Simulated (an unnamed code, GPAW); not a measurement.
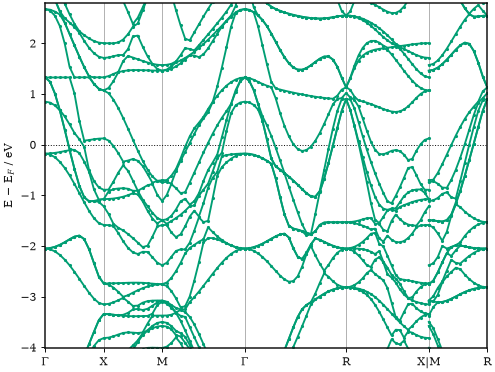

Band structure. Energies are counted from the Fermi level.

Question: Which of these calculations gave it?
A. TaSi2, space group P6_222 (No. 180), 9 atoms in the cell (a = 4.780 Å, c = 6.564 Å (hexagonal axes)); PBE
B. TiRh3, space group Pm-3m, 4 atoms in the cell (cubic a = 3.822 Å); LDA
C. MoP, space group P-6m2 (No. 187), 2 atoms in the cell (a = 3.223 Å, c = 3.191 Å (hexagonal axes)); PBEsol+U

Answer: B. A metal: bands cross the Fermi level along this path. At R the nearest levels lie 1.53 eV below and 0.90 eV above the Fermi level. A simple cubic lattice: the path Γ–X–M–Γ–R–X|M–R runs through the special points of its Brillouin zone.

Computed with GPAW 26.7.0: LDA, the program's PAW data sets (release 1.2.1) made for this functional, no spin polarisation, no spin-orbit coupling, 7×7×7 k mesh, 600 eV cutoff, Fermi-Dirac smearing of 0.05 eV.

The cell is at −9 GPa in this functional. Bands are joined in order of energy, so crossings between the computed points show as kinks or gaps.

One program was a development build of the unnamed code.
